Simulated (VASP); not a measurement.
# Run report: KF, optical-spectrum calculation (part 1 of 3)

The run: optical-spectrum calculation of KF (Fm-3m, 2 atoms in the cell). Method and program: Kohn-Sham DFT of a periodic cell, PBE, VASP PAW PBE potentials, recommended, no spin polarisation (VASP 6.6.1).

The structure derives from an entry of the Crystallography Open Database.

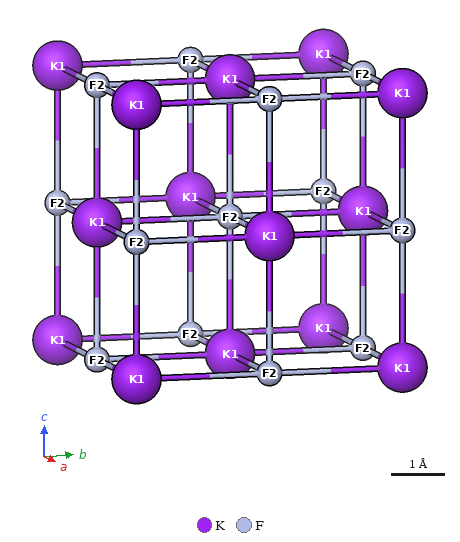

The structure (ball-and-stick view of the cell 4 times as large as that of the calculation, set on its symmetry axes, seen slightly off an axis; atoms are numbered from 1 in the order of the input). Near neighbours in the crystal (not all of them lie inside the picture): K has 6 F at 2.65 Å; F has 6 K at 2.65 Å.

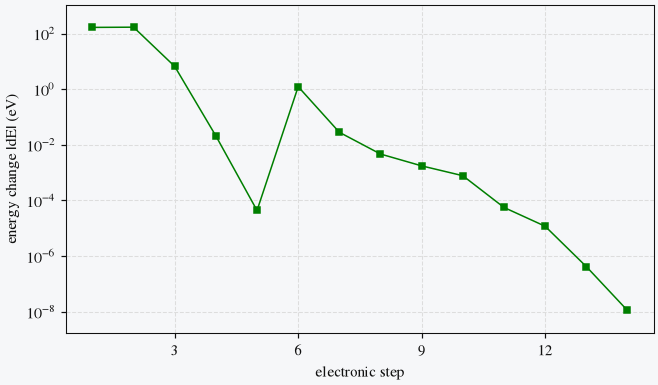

Convergence of the self-consistent field: energy change |dE| against the electronic step. It takes 14 electronic steps. The density is held fixed in the first few steps, and dE rises again when its update begins.

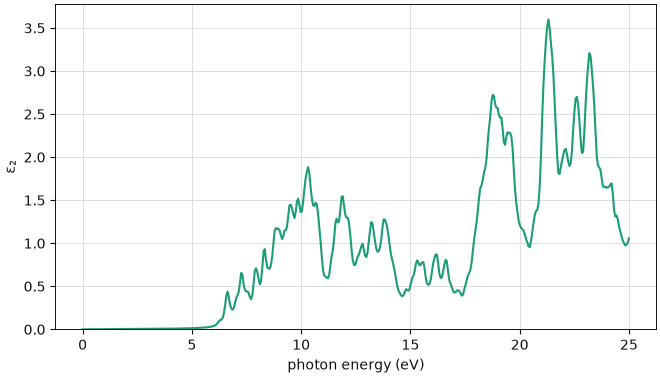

Imaginary part of the dielectric function (first component that the program prints). The highest peak, 3.6, lies at 21.31 eV.

These pictures come from the run below.

### INCAR
```
PREC = Accurate
ENCUT = 520
EDIFF = 1E-7
ISMEAR = 0
SIGMA = 0.03
LREAL = F
LASPH = T
NELM = 80
ALGO = Normal
ISIF = 2
LWAVE = F
LCHARG = F
GGA = PE
LOPTICS = T
NBANDS = 56
NEDOS = 2000
CSHIFT = 0.1
```

### KPOINTS
```
Automatic mesh
0
Gamma
  10 10 10
```

### POSCAR
```
KF                                      
1.0
   -0.0000000000      2.6549699318      2.6549699318
    2.6549699318      0.0000000000      2.6549699318
    2.6549699318      2.6549699318      0.0000000000
  K               F             
     1     1
Direct
     0.0000000000000000    0.0000000000000000    1.0000000000000000
     0.5000000000000000    0.5000000000000000    0.5000000000000000
```

Run as:
```bash
cat potpaw_PBE.64/K_sv/POTCAR potpaw_PBE.64/F/POTCAR > POTCAR
mpirun -np 1 vasp_std > vasp.out
```

### OSZICAR
```
N       E                     dE             d eps       ncg     rms          rms(c)
DAV:   1     0.165778989525E+03    0.16578E+03   -0.54159E+03  5272   0.277E+02
DAV:   2    -0.295958423133E+01   -0.16874E+03   -0.13231E+03  6168   0.115E+02
DAV:   3    -0.951881435140E+01   -0.65592E+01   -0.65039E+01  6592   0.229E+01
DAV:   4    -0.953966263405E+01   -0.20848E-01   -0.20845E-01  6200   0.136E+00
DAV:   5    -0.953970628185E+01   -0.43648E-04   -0.43647E-04  6384   0.589E-02    0.636E+00
DAV:   6    -0.831150658501E+01    0.12282E+01   -0.43058E-01  6448   0.401E+00    0.421E+00
DAV:   7    -0.828332197803E+01    0.28185E-01   -0.47572E-02  6712   0.622E-01    0.224E+00
DAV:   8    -0.827866315956E+01    0.46588E-02   -0.36916E-02  6240   0.587E-01    0.226E-01
DAV:   9    -0.828041272014E+01   -0.17496E-02   -0.13819E-03  6632   0.110E-01    0.123E-01
DAV:  10    -0.828118834817E+01   -0.77563E-03   -0.15548E-04  5944   0.575E-02    0.615E-02
DAV:  11    -0.828124443485E+01   -0.56087E-04   -0.31370E-05  6376   0.237E-02    0.308E-02
DAV:  12    -0.828125628506E+01   -0.11850E-04   -0.49128E-06  5928   0.904E-03    0.416E-03
DAV:  13    -0.828125670723E+01   -0.42218E-06   -0.58300E-07  6328   0.251E-03    0.110E-03
DAV:  14    -0.828125671842E+01   -0.11185E-07   -0.17846E-08  5776   0.426E-04
   1 F= -.82812567E+01 E0= -.82812567E+01  d E =-.356801E-17
 imaginary and real dielectric function
```

### Parts of OUTCAR
```
PREC = Accurate
   ENCUT = 520
   EDIFF = 1E-7
   ISMEAR = 0
   LREAL = F
   LASPH = T
   NELM = 80
   ISIF = 2
   GGA = PE

 ion  position               nearest neighbor table
   1  0.000  0.000  0.000-   2 2.65   2 2.65   2 2.65   2 2.65   2 2.65   2 2.65
   2  0.500  0.500  0.500-   1 2.65   1 2.65   1 2.65   1 2.65   1 2.65   1 2.65

  LATTYP: Found a face centered cubic cell.
 ALAT       =     5.3099398636

  Lattice vectors:

 A1 = (   0.0000000000,   2.6549699318,   2.6549699318)
 A2 = (   2.6549699318,   0.0000000000,   2.6549699318)
 A3 = (   2.6549699318,   2.6549699318,   0.0000000000)

Analysis of symmetry for initial positions (statically):
=====================================================================
 Subroutine PRICEL returns:
 Original cell was already a primitive cell.

 Routine SETGRP: Setting up the symmetry group for a
 face centered cubic supercell.

 Subroutine GETGRP returns: Found 48 space group operations
 (whereof 48 operations were pure point group operations)
 out of a pool of 48 trial point group operations.

The static configuration has the point symmetry O_h .

Analysis of symmetry for dynamics (positions and initial velocities):
=====================================================================
 Subroutine PRICEL returns:
 Original cell was already a primitive cell.

 Routine SETGRP: Setting up the symmetry group for a
 face centered cubic supercell.

 Subroutine GETGRP returns: Found 48 space group operations
 (whereof 48 operations were pure point group operations)
 out of a pool of 48 trial point group operations.

The dynamic configuration has the point symmetry O_h .

 Subroutine INISYM returns: Found 48 space group operations
 (whereof 48 operations are pure point group operations),
 and found     1 'primitive' translations

----------------------------------------------------------------------------------------

                                     Primitive cell

  volume of cell :      37.4291

  direct lattice vectors                    reciprocal lattice vectors
     0.000000000  2.654969932  2.654969932    -0.188326050  0.188326050  0.188326050
     2.654969932  0.000000000  2.654969932     0.188326050 -0.188326050  0.188326050
     2.654969932  2.654969932  0.000000000     0.188326050  0.188326050 -0.188326050

  length of vectors
     3.754694485  3.754694485  3.754694485     0.326190287  0.326190287  0.326190287

  position of ions in fractional coordinates (direct lattice)
     0.000000000  0.000000000  0.000000000
     0.500000000  0.500000000  0.500000000

  ion indices of the primitive-cell ions
   primitive index   ion index
                 1           1
                 2           2

----------------------------------------------------------------------------------------

 KPOINTS: Automatic mesh

Automatic generation of k-mesh.
 Grid dimensions read from file:
 generate k-points for:   10   10   10

 Generating k-lattice:

  Cartesian coordinates                     Fractional coordinates (reciprocal lattice)
    -0.018832605  0.018832605  0.018832605     0.100000000  0.000000000  0.000000000
     0.018832605 -0.018832605  0.018832605     0.000000000  0.100000000  0.000000000
     0.018832605  0.018832605 -0.018832605     0.000000000  0.000000000  0.100000000

  Length of vectors
     0.032619029  0.032619029  0.032619029

  Shift w.r.t. Gamma in fractional coordinates (k-lattice)
     0.000000000  0.000000000  0.000000000

 Subroutine IBZKPT returns following result:
 ===========================================

 Found     47 irreducible k-points:

 Following reciprocal coordinates:
            Coordinates               Weight
  0.000000  0.000000  0.000000      1.000000
  0.100000  0.000000  0.000000      8.000000
  0.200000  0.000000  0.000000      8.000000
  0.300000  0.000000  0.000000      8.000000
  0.400000  0.000000  0.000000      8.000000
  0.500000  0.000000  0.000000      4.000000
  0.100000  0.100000  0.000000      6.000000
  0.200000  0.100000  0.000000     24.000000
  0.300000  0.100000  0.000000     24.000000
  0.400000  0.100000  0.000000     24.000000
  0.500000  0.100000  0.000000     24.000000
 -0.400000  0.100000  0.000000     24.000000
 -0.300000  0.100000  0.000000     24.000000
 -0.200000  0.100000  0.000000     24.000000
 -0.100000  0.100000  0.000000     12.000000
  0.200000  0.200000  0.000000      6.000000
  0.300000  0.200000  0.000000     24.000000
  0.400000  0.200000  0.000000     24.000000
  0.500000  0.200000  0.000000     24.000000
 -0.400000  0.200000  0.000000     24.000000
 -0.300000  0.200000  0.000000     24.000000
 -0.200000  0.200000  0.000000     12.000000
  0.300000  0.300000  0.000000      6.000000
  0.400000  0.300000  0.000000     24.000000
 [... further k-points ...]
   k-points           NKPTS =     47   k-points in BZ     NKDIM =     47   number of bands    NBANDS=     56
   number of dos      NEDOS =   2000   number of ions     NIONS =      2
   total plane-waves  NPLWV =  21952
   dimension x,y,z NGX =    28 NGY =   28 NGZ =   28
   dimension x,y,z NGXF=    56 NGYF=   56 NGZF=   56
   ions per type =               1   1
   NGX,Y,Z   is equivalent  to a cutoff of  12.40, 12.40, 12.40 a.u.
   NGXF,Y,Z  is equivalent  to a cutoff of  24.80, 24.80, 24.80 a.u.
 SYSTEM =  unknown system
   PREC   = accura    normal or accurate (medium, high low for compatibility)
   ISTART =      0    job   : 0-new  1-cont  2-samecut
   ICHARG =      2    charge: 1-file 2-atom 10-const
   ISPIN  =      1    spin polarized calculation?
   LNONCOLLINEAR =      F non collinear calculations
   LSORBIT =      F    spin-orbit coupling
   LASPH  =      T    aspherical Exc in radial PAW
   ENCUT  =  520.0 eV  38.22 Ry    6.18 a.u.   6.98  6.98  6.98*2*pi/ulx,y,z
   NELM   =     80;   NELMIN=  2; NELMDL= -5     # of ELM steps
   EDIFF  = 0.1E-06   stopping-criterion for ELM
   LREAL  =      F    real-space projection
   EDIFFG = 0.1E-05   stopping-criterion for IOM
   NSW    =      0    number of steps for IOM
   IBRION =     -1    ionic relax: 0-MD 1-quasi-New 2-CG
   NFREE  =      0    steps in history (QN), initial steepest desc. (CG)
   ISIF   =      2    stress and relaxation
   ISYM   =      2    0-nonsym 1-usesym 2-fastsym
   POTIM  = 0.5000    time-step for ionic-motion
   TEBEG  =    0.0;   TEEND  =   0.0 temperature during run
   PSTRESS=    0.0 pullay stress
   NELECT =      16.0000    total number of electrons
   NUPDOWN=      -1.0000    fix difference up-down
   EMIN   =  10.00;   EMAX   =-10.00  energy-range for DOS
   EFERMI =   0.00;   METHOD = LEGACY
   ISMEAR =     0;   SIGMA  =   0.03  broadening in eV -4-tet -1-fermi 0-gaus
   EFERMI_NEDOS =   21; number of points for ismear=-14 and -15
   IALGO  =     38    algorithm
   IMIX   =      4    mixing-type and parameters
     AMIX     =   0.40;   BMIX     =  1.00
     AMIX_MAG =   1.60;   BMIX_MAG =  1.00
  volume/ion in A,a.u.               =      18.71       126.29
  Fermi-wavevector in a.u.,A,eV,Ry     =   1.233233  2.330473 20.692614  1.520864
  Thomas-Fermi vector in A             =   2.367972
   LORBIT       =      0    0 simple, 1 ext, 2 COOP (PROOUT), +10 PAW based schemes
   GGA     = PE    functional components
   LHFCALC =     F    Hartree Fock is set to
   AEXX    =    0.0000 exact exchange contribution
   IVDW    =     0    specifies the selected vdW correction
   LEPSILON=     F    determine dielectric tensor
   LRPA    =     F    only Hartree local field effects (RPA)
 non-spin polarized calculation
 Gauss-broadening in eV      SIGMA  =   0.03
  energy-cutoff  :      520.00
  volume of cell :       37.43
 maximum number of plane-waves:      1025
   NGX = 13   NGY = 13   NGZ = 13

 number of electron      16.0000012 magnetization

 Free energy of the ion-electron system (eV)
  ---------------------------------------------------
  ext. energy  EPLUGINS =         0.00000000
  ---------------------------------------------------
  free energy    TOTEN  =        -8.28125672 eV

  energy without entropy =       -8.28125672  energy(sigma->0) =       -8.28125672

 E-fermi :  -2.5876     XC(G=0):  -8.4904     alpha+bet : -8.4418

 val. band max:       -2.7528085732   @ k =   0.0000   0.0000   0.0000
 cond. band min:       3.5136646036   @ k =   0.0000   0.0000   0.0000
 fundamental gap:      6.2664731768
 Fermi energy:        -2.5876209469

 k-point     1 :       0.0000    0.0000    0.0000
  band No.  band energies     occupation
      1     -28.8383      2.00000
      2     -21.4192      2.00000
      3     -12.0743      2.00000
      4     -12.0743      2.00000
      5     -12.0743      2.00000
      6      -2.7528      2.00000
      7      -2.7528      2.00000
      8      -2.7528      2.00000
      9       3.5137      0.00000
     10       7.9792      0.00000
     11       7.9792      0.00000
     12       7.9792      0.00000
     13       9.6765      0.00000
     14       9.6765      0.00000
     15      14.3136      0.00000
     16      21.9682      0.00000
     17      21.9682      0.00000
     18      21.9682      0.00000
     19      22.8732      0.00000
     20      22.8732      0.00000

 k-point     2 :       0.1000    0.0000    0.0000
  band No.  band energies     occupation
      1     -28.8285      2.00000
      2     -21.4286      2.00000
      3     -12.1021      2.00000
      4     -12.0780      2.00000
      5     -12.0780      2.00000
      6      -2.8480      2.00000
      7      -2.7889      2.00000
      8      -2.7889      2.00000
      9       3.8002      0.00000
     10       7.8087      0.00000
     11       8.1180      0.00000
     12       8.1180      0.00000
     13       9.7723      0.00000
     14       9.7723      0.00000
     15      14.8223      0.00000
     16      21.0456      0.00000
     17      21.8067      0.00000
     18      21.8067      0.00000
     19      21.8462      0.00000
     20      22.3277      0.00000

 k-point     3 :       0.2000    0.0000    0.0000
  band No.  band energies     occupation
      1     -28.8028      2.00000
      2     -21.4529      2.00000
      3     -12.1741      2.00000
      4     -12.0876      2.00000
      5     -12.0876      2.00000
      6      -3.0746      2.00000
      7      -2.8817      2.00000
      8      -2.8817      2.00000
      9       4.5623      0.00000
     10       7.5016      0.00000
     11       8.4911      0.00000
     12       8.4911      0.00000
     13      10.0626      0.00000
     14      10.0626      0.00000
     15      15.8871      0.00000
     16      19.0348      0.00000
     17      20.1444      0.00000
     18      20.1444      0.00000
     19      21.0835      0.00000
     20      22.6086      0.00000

 k-point     4 :       0.3000    0.0000    0.0000
  band No.  band energies     occupation
      1     -28.7708      2.00000
      2     -21.4832      2.00000
      3     -12.2622      2.00000
      4     -12.0992      2.00000
      5     -12.0992      2.00000
      6      -3.3211      2.00000
      7      -2.9937      2.00000
      8      -2.9937      2.00000
      9       5.5342      0.00000
     10       7.3710      0.00000
     11       8.9512      0.00000
     12       8.9512      0.00000
     13      10.5722      0.00000
     14      10.5722      0.00000
     15      15.6884      0.00000
     16      18.2311      0.00000
     17      18.2311      0.00000
     18      18.2528      0.00000
     19      20.9015      0.00000
     20      23.1521      0.00000

 k-point     5 :       0.4000    0.0000    0.0000
  band No.  band energies     occupation
      1     -28.7446      2.00000
      2     -21.5082      2.00000
      3     -12.3326      2.00000
      4     -12.1085      2.00000
      5     -12.1085      2.00000
      6      -3.5012      2.00000
      7      -3.0821      2.00000
      8      -3.0821      2.00000
      9       6.2254      0.00000
     10       7.6636      0.00000
     11       9.2922      0.00000
     12       9.2922      0.00000
     13      11.2628      0.00000
     14      11.2628      0.00000
     15      14.2814      0.00000
     16      16.6054      0.00000
     17      16.6054      0.00000
     18      18.0576      0.00000
     19      22.0040      0.00000
     20      23.6671      0.00000

 [... the levels of 18 k-points are left out ...]

 k-point    24 :       0.4000    0.3000    0.0000
  band No.  band energies     occupation
      1     -28.7347      2.00000
      2     -21.4600      2.00000
      3     -12.4533      2.00000
      4     -12.2542      2.00000
      5     -12.2418      2.00000
      6      -3.1689      2.00000
      7      -2.8593      2.00000
      8      -2.8371      2.00000
      9       5.9599      0.00000
     10       6.6326      0.00000
     11       9.4376      0.00000
     12      10.3354      0.00000
     13      10.8537      0.00000
     14      10.9305      0.00000
     15      14.6707      0.00000
     16      16.2085      0.00000
     17      16.5378      0.00000
     18      19.2125      0.00000
     19      22.4655      0.00000
     20      22.8822      0.00000

 [... further k-points ...]

 [bands above 20 left out]

------------------------ aborting loop because EDIFF is reached ----------------------------------------

  FORCE on cell =-STRESS in cart. coord.  units (eV):
  Direction    XX          YY          ZZ          XY          YZ          ZX
  --------------------------------------------------------------------------------------
  -------------------------------------------------------------------------------------
  Total        0.5011492      0.5011492      0.5011492      0.0000000      0.0000000     -0.0000000
  in kB       21.4520509     21.4520509     21.4520509      0.0000000      0.0000000     -0.0000000
  external PRESSURE =      21.4520509 kB  Pullay stress =       0.0000000 kB

 VOLUME and BASIS-vectors are now :
```

Cost: the VASP run behind this (2 atoms in its input) took 1.7 min on one MPI rank of Intel Xeon 6975P-C (Granite Rapids). The host was shared, so the time is rough.
